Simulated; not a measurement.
**Geometry relaxation, with input and output: Al16N17 (part 3 of 3)**

Al16N17 (defect cell, 33 atoms in the cell); DFT PBE, scalar-relativistic, plane waves, PAW, spin-polarised; cutoff 420 eV, 2×2×2 k-mesh, Gaussian smearing of 0.01 eV, collinear spins. The structure derives from a Materials Project entry. It belongs to a series of runs on one base structure; here: N interstitial, charge +0, atoms relaxed at the host's cell.

**File populations.tsv**
```
# site	symbol	l	j	q_up	q_dn
# orbitals = lowdin
# n_electrons = 133.000000
# spilling = 0.007913
0	Al	0_3S	-	0.284990	0.285530
0	Al	1_3P	-	0.672919	0.672412
1	Al	0_3S	-	0.284986	0.285526
1	Al	1_3P	-	0.672916	0.672409
2	Al	0_3S	-	0.278774	0.283551
2	Al	1_3P	-	0.678806	0.689679
3	Al	0_3S	-	0.281459	0.277563
3	Al	1_3P	-	0.695084	0.675185
4	Al	0_3S	-	0.278763	0.283547
4	Al	1_3P	-	0.678823	0.689684
5	Al	0_3S	-	0.278782	0.283558
5	Al	1_3P	-	0.678818	0.689677
6	Al	0_3S	-	0.284989	0.285530
6	Al	1_3P	-	0.672915	0.672409
7	Al	0_3S	-	0.281461	0.277561
7	Al	1_3P	-	0.695089	0.675179
8	Al	0_3S	-	0.278790	0.283564
8	Al	1_3P	-	0.678837	0.689677
9	Al	0_3S	-	0.278778	0.283559
9	Al	1_3P	-	0.678840	0.689684
10	Al	0_3S	-	0.281446	0.277547
10	Al	1_3P	-	0.695096	0.675195
11	Al	0_3S	-	0.278783	0.283562
11	Al	1_3P	-	0.678851	0.689681
12	Al	0_3S	-	0.284989	0.285529
12	Al	1_3P	-	0.672917	0.672410
13	Al	0_3S	-	0.284990	0.285531
13	Al	1_3P	-	0.672917	0.672411
14	Al	0_3S	-	0.281459	0.277553
14	Al	1_3P	-	0.695118	0.675192
15	Al	0_3S	-	0.284988	0.285529
15	Al	1_3P	-	0.672919	0.672412
16	N	0_2S	-	0.701123	0.699819
16	N	1_2P	-	2.308539	2.298174
17	N	0_2S	-	0.701122	0.699817
17	N	1_2P	-	2.308547	2.298178
18	N	0_2S	-	0.743862	0.714207
18	N	1_2P	-	2.381290	2.057799
19	N	0_2S	-	0.701126	0.699821
19	N	1_2P	-	2.308535	2.298164
20	N	0_2S	-	0.743862	0.714197
20	N	1_2P	-	2.381361	2.057779
21	N	0_2S	-	0.743832	0.714191
21	N	1_2P	-	2.381273	2.057969
22	N	0_2S	-	0.701122	0.699816
22	N	1_2P	-	2.308551	2.298176
23	N	0_2S	-	0.701129	0.699823
23	N	1_2P	-	2.308528	2.298153
24	N	0_2S	-	0.701131	0.699825
24	N	1_2P	-	2.308534	2.298140
25	N	0_2S	-	0.701132	0.699826
25	N	1_2P	-	2.308523	2.298144
26	N	0_2S	-	0.701124	0.699818
26	N	1_2P	-	2.308545	2.298168
27	N	0_2S	-	0.701132	0.699827
27	N	1_2P	-	2.308521	2.298144
28	N	0_2S	-	0.701123	0.699819
28	N	1_2P	-	2.308543	2.298170
29	N	0_2S	-	0.701124	0.699819
29	N	1_2P	-	2.308545	2.298169
30	N	0_2S	-	0.743914	0.714223
30	N	1_2P	-	2.381351	2.057520
31	N	0_2S	-	0.701125	0.699820
31	N	1_2P	-	2.308541	2.298163
32	N	0_2S	-	0.867617	0.855310
32	N	1_2P	-	2.554046	1.192933
```

**Trajectory as extended XYZ (Å, eV, eV/Å), 5 frames, from step=1 to step=5**
```
33
Lattice="4.4032 -4.4032 4.4032 -4.4032 4.4032 4.4032 -4.4032 -4.4032 -4.4032" Properties=species:S:1:pos:R:3:forces:R:3 step=1 energy=-15158.45173
Al   -2.2016    2.2016    4.4032    0.0450  -0.0567   0.3199
Al   -4.4032   -2.2016    2.2016   -0.5116   0.0012   0.0334
Al   -2.1978   -2.1607    4.3444    0.3103  -1.2376   0.1556
Al   -4.4032   -4.4032   -4.4032    0.2663   0.4625   0.1801
Al   -2.2287   -4.3065   -2.2214    2.1433  -4.7292  -1.5981
Al   -4.4962    2.1528    2.3001    2.5557   0.8908  -1.2385
Al    2.2016   -2.2016    4.4032   -0.1288   0.1039  -0.1347
Al    0.0000   -4.4032    0.0000   -0.0982  -0.2467  -0.5110
Al    2.1651   -4.5537    2.1636    0.5775   4.7648   0.7373
Al   -4.3618   -2.2434   -2.1750   -0.7569   0.3331  -0.5432
Al    0.0000    0.0000    4.4032   -0.0067  -0.5167   0.4569
Al   -2.1607   -2.2921    0.0423   -1.2336   1.6163  -1.0838
Al   -2.2016   -4.4032    2.2016   -0.3990  -0.5320   0.0173
Al    0.0000   -2.2016    2.2016    0.6305   0.0993   0.2108
Al   -4.4032    0.0000    0.0000    0.6182  -0.2601  -0.2549
Al   -2.2016    0.0000    2.2016   -0.0962   0.1709  -0.2271
N     1.1008   -1.1008    1.1008   -0.1478   0.1311  -0.2945
N    -1.1008   -5.5040   -1.1008    0.0354   0.2908   0.0319
N     1.1834   -5.4994    1.0711   -5.1123   1.4106  -3.6077
N    -1.1008    1.1008    1.1008    0.3026   0.0402   0.2929
N    -3.2481   -3.4440   -1.2105   -4.9305   0.9608   5.8741
N    -1.0941   -0.9943   -1.1852    3.2044   1.0339   5.2986
N     1.1008   -1.1008    5.5040   -0.3655  -0.2351   0.3921
N    -1.1008   -3.3024    1.1008    0.6166  -0.4581   0.3759
N     1.1008   -3.3024    3.3024   -0.1637  -0.6004  -0.4026
N    -5.5040   -1.1008   -1.1008    0.5414  -0.2060  -0.2411
N    -1.1008    1.1008    5.5040   -0.0634  -0.3036  -0.2823
N    -3.3024   -1.1008    1.1008    0.5589  -0.7244  -0.4076
N    -3.3024   -3.3024    3.3024    0.4722   0.1928   0.1499
N    -1.1008   -1.1008    3.3024    0.0908   0.1044  -0.2959
N    -5.4399    1.0284    1.1918    1.9770  -1.6554  -4.3522
N    -3.3024    1.1008    3.3024   -0.1169  -0.0404   0.4037
N    -2.1301   -2.1683   -2.2360   -0.8151  -0.8053   0.5453
33
Lattice="4.4032 -4.4032 4.4032 -4.4032 4.4032 4.4032 -4.4032 -4.4032 -4.4032" Properties=species:S:1:pos:R:3:forces:R:3 step=2 energy=-15161.13672
Al   -2.1941    2.2012    4.3994   -0.0330  -0.0359   0.0971
Al   -4.4121   -2.2150    2.2028   -0.1217   0.0086  -0.0366
Al   -2.2217   -2.1573    4.3825    0.3707  -0.9051   0.1574
Al   -4.3364   -4.3421   -4.3548   -0.0959  -0.1315  -0.1002
Al   -2.2282   -4.3439   -2.1917    1.2955  -2.5968  -0.9278
Al   -4.4748    2.1743    2.2405    1.5729   0.5935  -0.6327
Al    2.2008   -2.2159    4.3982    0.0113   0.0705  -0.0104
Al   -0.0485   -4.3503   -0.0613    0.2192  -0.2956   0.1509
Al    2.1936   -4.5053    2.1904    0.2575   2.7267   0.2124
Al   -4.3644   -2.2382   -2.1834   -0.3816   0.3017  -0.2963
Al   -0.0520   -0.0764    4.4560    0.2400   0.1810  -0.1560
Al   -2.1844   -2.2553    0.0124   -0.5997   0.9002  -0.6911
Al   -2.1972   -4.4171    2.1943   -0.0373  -0.0684   0.0321
Al    0.0116   -2.2023    2.2007    0.0647  -0.0113  -0.0128
Al   -4.3488   -0.0571   -0.0401   -0.0234   0.0639  -0.0033
Al   -2.2093    0.0007    2.1943    0.0283   0.0294  -0.0153
N     1.1170   -1.1078    1.1049   -0.0470   0.2233  -0.0460
N    -1.1060   -5.5216   -1.1029   -0.0473   0.3272  -0.0766
N     1.1001   -5.4040    1.0363   -2.8055   0.5402  -1.9210
N    -1.0975    1.1107    1.1174    0.2690  -0.0395  -0.0001
N    -3.3342   -3.4852   -1.1193   -2.3861   0.7681   3.0137
N    -1.0111   -0.9509   -1.1034    1.4163   0.2486   2.7519
N     1.1154   -1.1232    5.5104   -0.5854  -0.2142   0.2602
N    -1.1179   -3.2789    1.0898    0.4856  -0.5169   0.1861
N     1.1052   -3.3096    3.2893    0.0848  -0.4177  -0.1229
N    -5.4907   -1.1186   -1.1199    0.3296  -0.0869  -0.0435
N    -1.1055    1.0991    5.4989   -0.0688  -0.3860   0.0579
N    -3.2874   -1.1338    1.1053    0.2160  -0.1598  -0.4460
N    -3.2675   -3.2854    3.2964   -0.0416  -0.0133   0.2260
N    -1.1283   -1.1277    3.2949    0.3041   0.2442  -0.0009
N    -5.4107    0.9675    1.1182    0.8131  -0.5560  -2.2851
N    -3.3039    1.1273    3.2791   -0.1165  -0.2390   0.2660
N    -2.1454   -2.1646   -2.2187   -0.5878  -0.5527   0.4123
33
Lattice="4.4032 -4.4032 4.4032 -4.4032 4.4032 4.4032 -4.4032 -4.4032 -4.4032" Properties=species:S:1:pos:R:3:forces:R:3 step=3 energy=-15162.32279
Al   -2.1934    2.1901    4.4015    0.0095   0.0354  -0.0523
Al   -4.3988   -2.2114    2.1950    0.0755  -0.0006  -0.0090
Al   -2.1984   -2.2110    4.3978    0.0272   0.0743   0.0490
Al   -4.3164   -4.3366   -4.3278    0.0067   0.0626  -0.0205
Al   -2.2013   -4.4041   -2.1969    0.0779  -0.0332  -0.0903
Al   -4.4024    2.1958    2.2049   -0.0452   0.0051  -0.0440
Al    2.2107   -2.2081    4.4003   -0.0171  -0.0725   0.0106
Al   -0.0666   -4.3428   -0.0799   -0.0387   0.1410   0.0249
Al    2.2082   -4.4235    2.2042    0.0291   0.0207  -0.0524
Al   -4.3818   -2.2110   -2.2031   -0.0548   0.0189  -0.0136
Al   -0.0655   -0.0791    4.4721   -0.1071  -0.1455   0.0202
Al   -2.1955   -2.2054   -0.0186    0.0266  -0.0647   0.0932
Al   -2.1971   -4.4147    2.1914    0.0712   0.0620   0.0385
Al    0.0065   -2.2098    2.1959   -0.0596  -0.0298  -0.0164
Al   -4.3307   -0.0740   -0.0752   -0.0051  -0.0409   0.0341
Al   -2.1936   -0.0086    2.1946   -0.0058  -0.0215  -0.0002
N     1.1282   -1.1072    1.1179    0.0386   0.0082   0.0017
N    -1.1104   -5.5106   -1.1241   -0.0430   0.0084  -0.0194
N     0.9918   -5.3977    0.9734    0.0410  -0.0405   0.0375
N    -1.0858    1.1124    1.1204   -0.0034   0.0157  -0.0698
N    -3.4082   -3.4381   -0.9888   -0.0079   0.0864  -0.0249
N    -0.9705   -0.9922   -0.9742   -0.0107  -0.0068  -0.1544
N     1.1027   -1.1281    5.5184   -0.0371  -0.0421  -0.0131
N    -1.1170   -3.2898    1.0884    0.0695  -0.0633  -0.0187
N     1.1224   -3.3155    3.2806    0.0559   0.0238   0.0250
N    -5.4909   -1.1264   -1.1270   -0.0199  -0.0280   0.0780
N    -1.1124    1.0843    5.5193   -0.0303   0.0007   0.0330
N    -3.2781   -1.1268    1.0872   -0.0820   0.0440   0.0239
N    -3.2734   -3.2930    3.2980   -0.1014  -0.0374   0.0121
N    -1.1153   -1.1286    3.2996    0.0726   0.0379   0.0274
N    -5.3975    0.9872    0.9835    0.0488  -0.0294   0.0888
N    -3.2969    1.1082    3.2788   -0.0453   0.0165   0.0085
N    -2.2069   -2.1907   -2.1908    0.0635  -0.0057  -0.0073
33
Lattice="4.4032 -4.4032 4.4032 -4.4032 4.4032 4.4032 -4.4032 -4.4032 -4.4032" Properties=species:S:1:pos:R:3:forces:R:3 step=4 energy=-15162.32957
Al   -2.1962    2.1935    4.3996    0.0107  -0.0015   0.0037
Al   -4.3965   -2.2096    2.1983   -0.0094   0.0057  -0.0054
Al   -2.1954   -2.2081    4.4059    0.0092  -0.0234   0.0339
Al   -4.3234   -4.3374   -4.3345    0.0041   0.0022   0.0155
Al   -2.1961   -4.4041   -2.2047    0.0097   0.0135  -0.0006
Al   -4.4041    2.1950    2.1992   -0.0083  -0.0177  -0.0227
Al    2.2081   -2.2094    4.3999   -0.0071   0.0064  -0.0057
Al   -0.0666   -4.3376   -0.0765    0.0052  -0.0162  -0.0127
Al    2.2081   -4.4190    2.1984   -0.0038   0.0039  -0.0017
Al   -4.3901   -2.2098   -2.2048    0.0218  -0.0064   0.0084
Al   -0.0688   -0.0826    4.4740    0.0192   0.0097   0.0040
Al   -2.1942   -2.2102   -0.0120   -0.0259   0.0023  -0.0168
Al   -2.1949   -4.4104    2.1985   -0.0077  -0.0127   0.0022
Al    0.0059   -2.2094    2.1971    0.0182  -0.0011   0.0139
Al   -4.3228   -0.0818   -0.0767   -0.0160   0.0204   0.0109
Al   -2.1946   -0.0079    2.1977   -0.0126   0.0053  -0.0038
N     1.1257   -1.1040    1.1150   -0.0148  -0.0051   0.0024
N    -1.1128   -5.5074   -1.1225    0.0039   0.0006  -0.0016
N     0.9931   -5.3968    0.9817   -0.0275   0.0226  -0.0135
N    -1.0900    1.1117    1.1151    0.0026  -0.0070   0.0064
N    -3.4133   -3.4293   -0.9885    0.0077   0.0273   0.0039
N    -0.9774   -0.9924   -0.9912   -0.0035   0.0020   0.0329
N     1.1031   -1.1274    5.5195   -0.0022   0.0087   0.0016
N    -1.1126   -3.2925    1.0927   -0.0013   0.0138  -0.0008
N     1.1259   -3.3145    3.2806   -0.0074  -0.0045  -0.0089
N    -5.4936   -1.1273   -1.1213    0.0076   0.0013  -0.0264
N    -1.1137    1.0889    5.5193    0.0034  -0.0085  -0.0001
N    -3.2775   -1.1274    1.0927    0.0221  -0.0117  -0.0063
N    -3.2770   -3.2908    3.3040   -0.0018  -0.0086  -0.0196
N    -1.1131   -1.1275    3.3027   -0.0034   0.0007  -0.0058
N    -5.3817    0.9780    0.9827    0.0029  -0.0018  -0.0174
N    -3.3008    1.1117    3.2796    0.0091  -0.0101   0.0142
N    -2.1970   -2.2109   -2.2044   -0.0045  -0.0098   0.0160
33
Lattice="4.4032 -4.4032 4.4032 -4.4032 4.4032 4.4032 -4.4032 -4.4032 -4.4032" Properties=species:S:1:pos:R:3:forces:R:3 step=5 energy=-15162.32992
Al   -2.1953    2.1936    4.3997    0.0003   0.0006  -0.0003
Al   -4.3969   -2.2096    2.1980    0.0012   0.0002   0.0004
Al   -2.1953   -2.2096    4.4076    0.0001   0.0002   0.0006
Al   -4.3233   -4.3375   -4.3332    0.0018   0.0015   0.0018
Al   -2.1954   -4.4032   -2.2050    0.0014   0.0009  -0.0016
Al   -4.4049    2.1937    2.1981   -0.0005  -0.0013  -0.0005
Al    2.2079   -2.2095    4.3997    0.0004  -0.0005  -0.0002
Al   -0.0672   -4.3376   -0.0771   -0.0004   0.0005  -0.0003
Al    2.2079   -4.4194    2.1982   -0.0008   0.0013  -0.0006
Al   -4.3887   -2.2096   -2.2050   -0.0005   0.0009  -0.0006
Al   -0.0674   -0.0816    4.4733   -0.0010  -0.0019   0.0008
Al   -2.1953   -2.2096   -0.0117    0.0003  -0.0004   0.0017
Al   -2.1952   -4.4111    2.1980    0.0004   0.0000   0.0008
Al    0.0063   -2.2095    2.1980    0.0000  -0.0004   0.0006
Al   -4.3232   -0.0815   -0.0771   -0.0007   0.0001   0.0003
Al   -2.1952   -0.0079    2.1980   -0.0008  -0.0010   0.0001
N     1.1258   -1.1041    1.1159   -0.0011  -0.0006  -0.0004
N    -1.1131   -5.5074   -1.1230   -0.0008  -0.0001   0.0002
N     0.9913   -5.3961    0.9813    0.0006   0.0002   0.0011
N    -1.0898    1.1116    1.1159   -0.0002  -0.0009  -0.0006
N    -3.4121   -3.4265   -0.9883    0.0001   0.0020   0.0000
N    -0.9785   -0.9929   -0.9884   -0.0013  -0.0004  -0.0013
N     1.1025   -1.1274    5.5191    0.0002   0.0001   0.0004
N    -1.1131   -3.2917    1.0926   -0.0003   0.0004  -0.0008
N     1.1257   -3.3149    3.2802    0.0015   0.0003  -0.0006
N    -5.4930   -1.1274   -1.1229   -0.0006  -0.0016  -0.0007
N    -1.1132    1.0882    5.5192    0.0002   0.0000   0.0001
N    -3.2774   -1.1274    1.0927    0.0012  -0.0011  -0.0005
N    -3.2774   -3.2917    3.3034   -0.0010  -0.0010  -0.0005
N    -1.1131   -1.1274    3.3034    0.0001   0.0003  -0.0008
N    -5.3818    0.9770    0.9813    0.0011  -0.0010  -0.0001
N    -3.3006    1.1115    3.2802   -0.0004   0.0006   0.0002
N    -2.1953   -2.2100   -2.2051   -0.0005   0.0022   0.0012
```

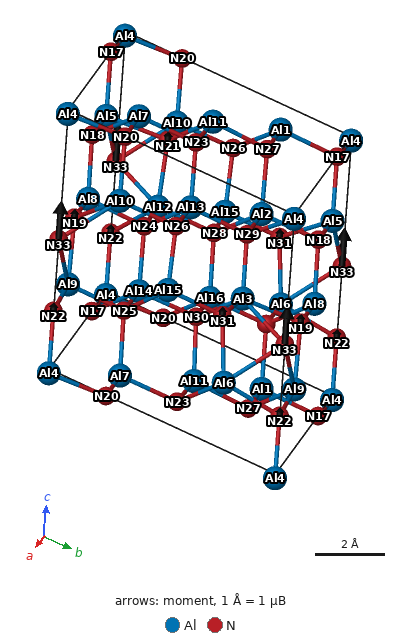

Figure 1. Magnetic moments of the sites as black arrows (ball-and-stick view of the cell of the calculation, seen slightly off an axis; atoms are numbered from 1 in the order of the input); small moments hardly show. The run is collinear, so the axis drawn is arbitrary. Site moments: N33 (1.15 μB); N19, N21, N22, N31 (0.26 μB). They are counted near the atoms and needn't add up to the moment of the cell.

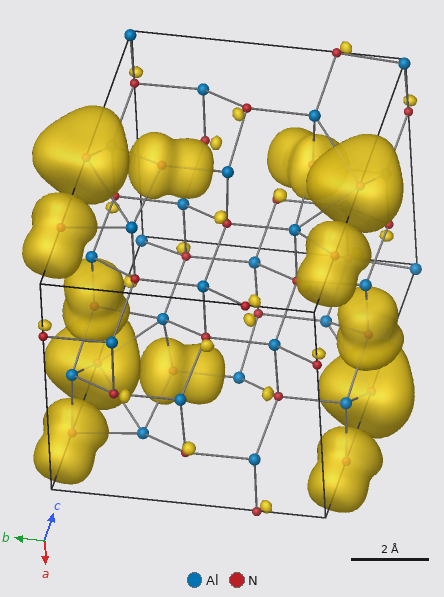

Figure 2. Isosurfaces of the spin density (up minus down) at +0.02 (yellow) and −0.02 e/Å³ (cyan), seen at an oblique angle. Sticks mark near contacts. The outline is the calculation cell. The largest spin moments sit on N: +1.1 μB in one cell of 33 atoms. The cell of the calculation (33 atoms) carries 3.0 μB net. Only one sign reaches the isovalue. The plotted fields are those of the smooth pseudo-waves, so they aren't physical inside the PAW spheres.

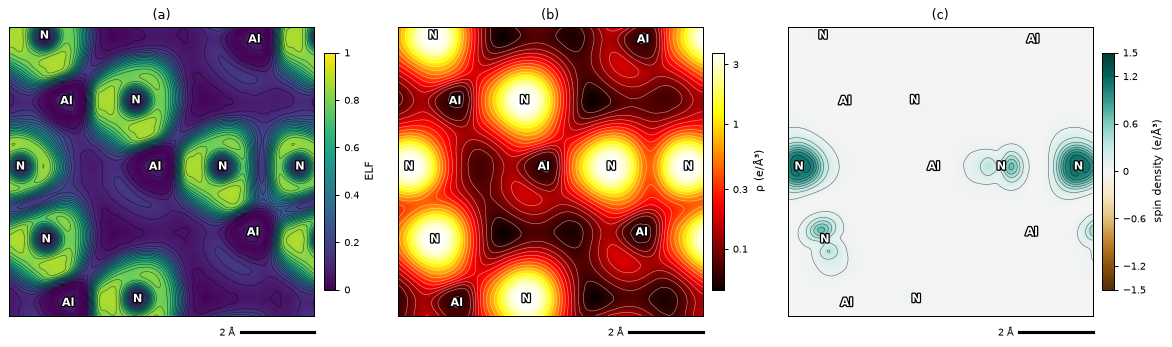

Figure 3. (a) ELF; (b) valence electron density; (c) magnetisation density (up minus down) on the (010) plane of the calculation cell. Al–N (1.83 Å): ρ is about 0.73 e/Å³ halfway; the ELF is about 0.90 at the midpoint. Al–N (1.89 Å): ρ at the midpoint is about 0.69 e/Å³; the ELF is about 0.85 at the midpoint. Al–N (1.98 Å): ρ is about 0.59 e/Å³ halfway; the ELF peaks at about 0.90 between the atoms, which marks a shared but strongly polarised pair. Away from the nuclei the density in this plane falls to 0.05 e/Å³ at its lowest. The largest spin moments sit on N: +1.1 μB in one cell of 33 atoms. The cell of the calculation (33 atoms) carries 3.0 μB net.

Time and hardware: the PBE relaxation behind this (33 atoms in its input) needed 68 s on 4 threads of Intel Xeon Platinum 8259CL (Skylake/Cascade Lake), with a peak memory of 1.1 GiB. Command: `dft run input.yaml --threads 4 --pin off --max-ram 10240MiB --backend cpu --events-out ev --progress --plain --runs-dir out`. The machine was shared, and the program was a development build.
